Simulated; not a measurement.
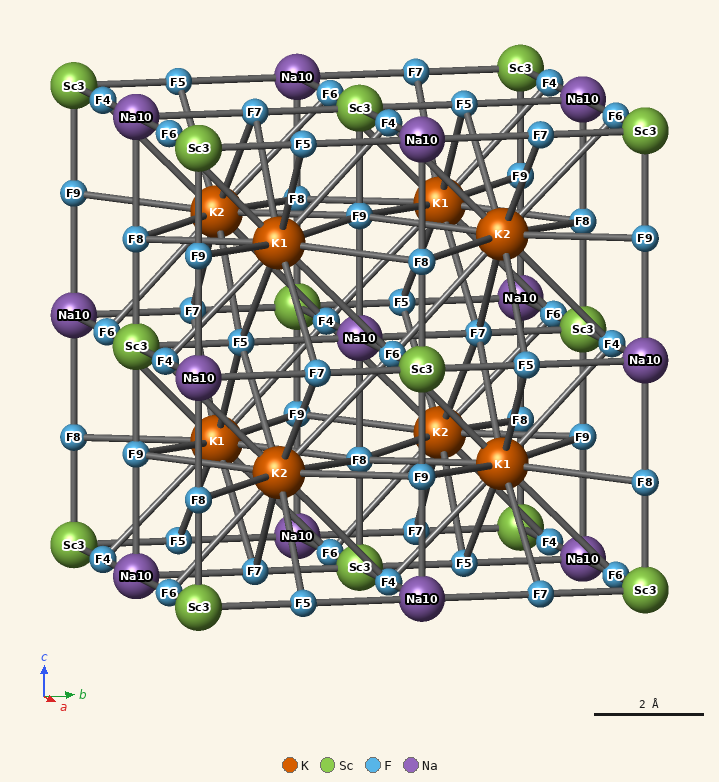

Figure 1. The input geometry of run 1 (ball-and-stick view of the cell 4 times as large as that of the calculation, set on its symmetry axes, seen slightly off an axis; atoms are numbered from 1 in the order of the input).

# K2NaScF6: a failed or faulty run and its cure

System: K2NaScF6 (Fm-3m, 10 atoms in the cell, total charge +6).
Method of run 1: DFT, PBE, plane waves, PAW, no spin polarisation.

The structure derives from an entry of the Crystallography Open Database. Some settings of this run were made unusual or wrong on purpose. Text and figures count atoms from 1; the logs count them from 0 in places.

Input, run 1:
```yaml
crystal:
  lattice:
    - [0.0, 4.260331, 4.260331]
    - [4.260331, 0.0, 4.260331]
    - [4.260331, 4.260331, 0.0]
  atoms:
    - { symbol: K, position: [0.25, 0.25, 0.25] }
    - { symbol: K, position: [0.75, 0.75, 0.75] }
    - { symbol: Sc, position: [0.0, 0.0, 0.0] }
    - { symbol: F, position: [0.7658, 0.2342, 0.2342] }
    - { symbol: F, position: [0.2342, 0.7658, 0.2342] }
    - { symbol: F, position: [0.2342, 0.7658, 0.7658] }
    - { symbol: F, position: [0.7658, 0.2342, 0.7658] }
    - { symbol: F, position: [0.2342, 0.2342, 0.7658] }
    - { symbol: F, position: [0.7658, 0.7658, 0.2342] }
    - { symbol: Na, position: [0.5, 0.5, 0.5] }
  symmetry: { tolerance: 0.0003 }
kpoints:
  mp_grid: { grid: [4, 4, 4], shift: [0, 0, 0] }
magnetization:
  spin_polarized: false
scf:
  occupations: { method: fermi_dirac }
  max_iter: 75
hamiltonian:
  pseudopotentials: { kind: paw }
  xc: pbe
basis:
  ecutwfc: 420
output:
  forces: true
  stress: true
  eigenvalues: true
total_charge: 6
```

Command:
```bash
dft run input.yaml --threads 1 --pin off --max-ram 2560MiB --backend cpu --events-out ev --progress --plain --runs-dir out
```

Hardware: 1 thread of an x86-64 CPU, shared host.

Output, shortened to warnings, some set-up lines, iterations and results (run 1):
```
Basis set: ecut = 420 eV, 2975 PW (Γ), exchange–correlation on 90×90×90 points (8 copies of the dense FFT grid, shifted against one another)
Symmetry: 48 space group operations
k-points: 8 of 64
Initial density: superposition of atomic densities (neutral atoms scaled as one to the charged cell's electrons: chi_scale 0, normalization atom), corrected by the library's trained network
[...]
SCF iter   1: F=—  HF=-11570.944791 eV  |F-HF|=—  |Δ(HF+E_count)|=         —  Δρ=1.39e-1  dr2=2.11e1  ethr=1.77e-3  ⟨swp⟩=6.0  Hψ=1373  notcnv=0  defer=8
SCF iter   2: F=—  HF=-11565.178823 eV  |F-HF|=—  |Δ(HF+E_count)|=    5.77e0  Δρ=1.29e-1  dr2=1.11e1  ethr=1.77e-3  ⟨swp⟩=4.8  Hψ=1039  notcnv=0  defer=22
SCF iter   3: F=—  HF=-11561.466493 eV  |F-HF|=—  |Δ(HF+E_count)|=    3.71e0  Δρ=4.79e-2  dr2=9.87e-1  ethr=1.77e-3  ⟨swp⟩=4.0  Hψ=1096  notcnv=0  defer=12
SCF iter   4: F=—  HF=-11561.186911 eV  |F-HF|=—  |Δ(HF+E_count)|=   2.80e-1  Δρ=7.31e-3  dr2=5.85e-2  ethr=1.33e-3  ⟨swp⟩=3.6  Hψ=760  notcnv=0  defer=13
SCF iter   5: F=—  HF=-11561.186597 eV  |F-HF|=—  |Δ(HF+E_count)|=   3.14e-4  Δρ=2.70e-3  dr2=7.83e-3  ethr=7.90e-5  ⟨swp⟩=2.0  Hψ=726  notcnv=0  defer=13
SCF iter   6: F=—  HF=-11561.188073 eV  |F-HF|=—  |Δ(HF+E_count)|=   1.48e-3  Δρ=1.38e-3  dr2=1.63e-3  ethr=1.06e-5  ⟨swp⟩=2.6  Hψ=593  notcnv=0  defer=13
SCF iter   7: F=—  HF=-11561.188087 eV  |F-HF|=—  |Δ(HF+E_count)|=   1.39e-5  Δρ=5.54e-4  dr2=2.86e-4  ethr=2.20e-6  ⟨swp⟩=2.8  Hψ=682  notcnv=0  defer=13
SCF iter   8: F=—  HF=-11561.188040 eV  |F-HF|=—  |Δ(HF+E_count)|=   4.72e-5  Δρ=1.11e-4  dr2=2.10e-5  ethr=3.86e-7  ⟨swp⟩=3.0  Hψ=788  notcnv=0  defer=13
SCF iter   9: F=—  HF=-11561.188118 eV  |F-HF|=—  |Δ(HF+E_count)|=   7.81e-5  Δρ=8.61e-5  dr2=3.63e-6  ethr=2.83e-8  ⟨swp⟩=2.0  Hψ=668  notcnv=0  defer=13
SCF iter  10: F=—  HF=-11561.188117 eV  |F-HF|=—  |Δ(HF+E_count)|=   8.64e-7  Δρ=2.55e-5  dr2=4.04e-7  ethr=4.91e-9  ⟨swp⟩=3.0  Hψ=718  notcnv=0  defer=13
SCF iter  11: F=-11561.188117 eV  HF=-11561.188117 eV  |F-HF|=1.12e-8  |Δ(HF+E_count)|=   8.05e-8  Δρ=7.07e-6  dr2=2.75e-8  ethr=1.35e-10  ⟨swp⟩=11.6  Hψ=1505  notcnv=0
SCF 1 converged in 11 iterations: F = -11561.188117 eV  dr2 = 2.75e-8
SCF converged after 11 iterations
Free energy (F): -11561.188117 eV
Harris-Foulkes:  -11561.188117 eV  (|F-HF|=1.12e-8)
Internal energy: -11560.257092 eV  (E = F + TS)
E sigma→0 (E₀):  -11560.722604 eV
Entropy (-TS):   -0.931024 eV (-93.102 meV/atom)
Fermi energy:    -2.814609 eV
--- Per-component energies (eV) ---
  E_band       = -944.877735
  E_kinetic    = 2035.730114
  E_local      = -6845.160965  (includes V_loc(G=0)·N_el)
  E_nonlocal   = 650.420710
  E_hartree    = 2422.957903
  E_xc         = -836.498432
  E_vxc        = -1049.124516  (∫ρ·V_xc dr)
  E_paw        = -3963.662690  (= ΣΔE_a)
  E_vpaw       = -582.664711  (= ΣTr[D̂ρ^β])
  E_aug_tail   = 0.011496  (compensation charges beyond the density's cutoff)
  E_ewald      = -5024.055228
  E_smearing   = -0.931024  (= −TS)
  E_closure    = -0.000000  (closes the sum)
  E_deformation_potential = 76.998002  (in the stress; not in F)
  Σ components = -11561.188117   (vs F -11561.188117, Δ=0.00e0)
--- Forces (eV/Å), atoms counted from 1 ---
  atom   1  K      0.00000000     0.00000000     0.00000000
  atom   2  K      0.00000000     0.00000000     0.00000000
  atom   3  Sc    -0.00000000     0.00000000     0.00000000
  atom   4  F      1.29477912     0.00000000    -0.00000000
  atom   5  F     -0.00000000     1.29477912     0.00000000
  atom   6  F     -1.29477912    -0.00000000     0.00000000
  atom   7  F      0.00000000    -1.29477912    -0.00000000
  atom   8  F      0.00000000    -0.00000000     1.29477912
  atom   9  F     -0.00000000    -0.00000000    -1.29477912
  atom  10  Na     0.00000000    -0.00000000     0.00000000
  max |Σ_I F_I| component: 1.11e-15 eV/Å
--- Stress (GPa, compression-positive) ---
       31.402584      -0.000000       0.000000
        0.000000      31.402584       0.000000
        0.000000      -0.000000      31.402584
  P = ⅓ Tr σ = 31.4026 GPa (314.026 kbar)
```

What should be changed in this input?

A setting was made wrong on purpose: a charge that the system can't hold (`total_charge`). So large a charge makes the cell unphysical, and its energy depends on the uniform background. The program still converged; that alone doesn't make its numbers results for the intended system.

A run of the same system that converges differs from this input as follows (lines with − go, lines with + come):
```diff
-  max_iter: 75
-total_charge: 6
```

Output, shortened to warnings, some set-up lines, iterations and results (run 2):
```
Basis set: ecut = 420 eV, 2975 PW (Γ), exchange–correlation on 90×90×90 points (8 copies of the dense FFT grid, shifted against one another)
Symmetry: 48 space group operations
k-points: 8 of 64
Initial density: superposition of atomic densities (neutral atoms: chi_scale 0, normalization atom), corrected by the library's trained network
[...]
SCF iter   1: F=—  HF=-11564.385877 eV  |F-HF|=—  |Δ(HF+E_count)|=         —  Δρ=4.78e-4  dr2=1.98e-4  ethr=1.77e-3  ⟨swp⟩=7.1  Hψ=1716  notcnv=0
SCF iter   2: F=—  HF=-11564.385798 eV  |F-HF|=—  |Δ(HF+E_count)|=   7.85e-5  Δρ=2.25e-4  dr2=4.26e-5  ethr=2.47e-7  ⟨swp⟩=2.1  Hψ=784  notcnv=0
SCF iter   3: F=—  HF=-11564.386078 eV  |F-HF|=—  |Δ(HF+E_count)|=   2.80e-4  Δρ=8.22e-5  dr2=1.16e-5  ethr=5.33e-8  ⟨swp⟩=2.0  Hψ=627  notcnv=0
SCF iter   4: F=—  HF=-11564.386083 eV  |F-HF|=—  |Δ(HF+E_count)|=   5.54e-6  Δρ=4.83e-5  dr2=3.20e-6  ethr=1.45e-8  ⟨swp⟩=2.0  Hψ=612  notcnv=0
SCF iter   5: F=—  HF=-11564.386082 eV  |F-HF|=—  |Δ(HF+E_count)|=   1.15e-6  Δρ=1.36e-5  dr2=1.13e-7  ethr=4.00e-9  ⟨swp⟩=2.8  Hψ=706  notcnv=0
SCF iter   6: F=-11564.386083 eV  HF=-11564.386083 eV  |F-HF|=2.58e-8  |Δ(HF+E_count)|=   6.74e-7  Δρ=2.77e-6  dr2=6.29e-9  ethr=1.25e-10  ⟨swp⟩=8.5  Hψ=1496  notcnv=0
SCF 1 converged in 6 iterations: F = -11564.386083 eV  dr2 = 6.29e-9
SCF converged after 6 iterations
Free energy (F): -11564.386083 eV
Harris-Foulkes:  -11564.386083 eV  (|F-HF|=2.58e-8)
Internal energy: -11564.386083 eV  (E = F + TS)
E sigma→0 (E₀):  -11564.386083 eV
Fermi energy:    5.082607 eV
--- Per-component energies (eV) ---
  E_band       = -810.147232
  E_kinetic    = 2137.215794
  E_local      = -7038.650412  (includes V_loc(G=0)·N_el)
  E_nonlocal   = 658.153520
  E_hartree    = 2585.217050
  E_xc         = -898.611778
  E_vxc        = -1130.558594  (∫ρ·V_xc dr)
  E_paw        = -3983.667284  (= ΣΔE_a)
  E_vpaw       = -606.754315  (= ΣTr[D̂ρ^β])
  E_aug_tail   = 0.012255  (compensation charges beyond the density's cutoff)
  E_ewald      = -5024.055228
  E_smearing   = -0.000000  (= −TS)
  E_closure    = -0.000000  (closes the sum)
  Σ components = -11564.386083   (vs F -11564.386083, Δ=0.00e0)
--- Forces (eV/Å), atoms counted from 1 ---
  atom   1  K     -0.00000000    -0.00000000    -0.00000000
  atom   2  K      0.00000000    -0.00000000     0.00000000
  atom   3  Sc     0.00000000    -0.00000000    -0.00000000
  atom   4  F      0.43588215    -0.00000000     0.00000000
  atom   5  F      0.00000000     0.43588215     0.00000000
  atom   6  F     -0.43588215    -0.00000000     0.00000000
  atom   7  F     -0.00000000    -0.43588215    -0.00000000
  atom   8  F     -0.00000000     0.00000000     0.43588215
  atom   9  F      0.00000000     0.00000000    -0.43588215
  atom  10  Na     0.00000000    -0.00000000     0.00000000
  max |Σ_I F_I| component: 1.67e-16 eV/Å
--- Stress (GPa, compression-positive) ---
        2.389678       0.000000       0.000000
       -0.000000       2.389678      -0.000000
       -0.000000      -0.000000       2.389678
  P = ⅓ Tr σ = 2.3897 GPa (23.897 kbar)
```

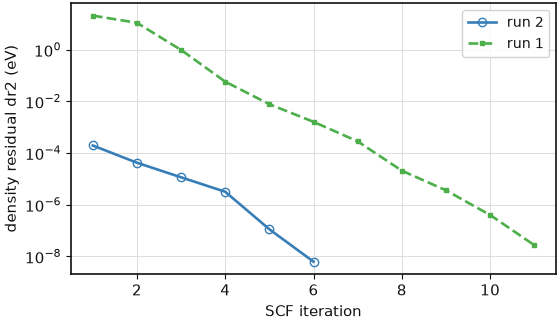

Figure 2. Convergence of the two runs: density residual dr2 against the SCF iteration. Run 2 takes 6 iterations in all, and run 1 takes 11.

The two runs side by side:

| quantity | run 1 | run 2 |
| --- | --- | --- |
| outcome | converged | converged |
| free energy per atom (eV) | −1156.1188 | −1156.4386 |
| energy per atom, smearing taken to zero (eV) | −1156.0723 | −1156.4386 |
| gap on the mesh (eV) | – | 6.91 |
| pressure (GPa) | 31.40 | 2.39 |
| largest force (eV/Å) | 1.295 | 0.436 |
| SCF iterations | 11 | 6 |
| irreducible k-points | 8 | 8 |
| plane waves at Γ | 2975 | 2975 |
| wall time (shared host) | 4.1 s | 2.8 s |

The total energies belong to different systems, so their difference says nothing on which is more stable or more accurate. The pressure goes from 31.40 to 2.39 GPa. The largest force goes from 1.295 to 0.436 eV/Å. A charged cell is computed with a uniform neutralising background, so its energy and pressure depend on the cell and aren't those of a real crystal. The SCF takes 6 iterations against 11.
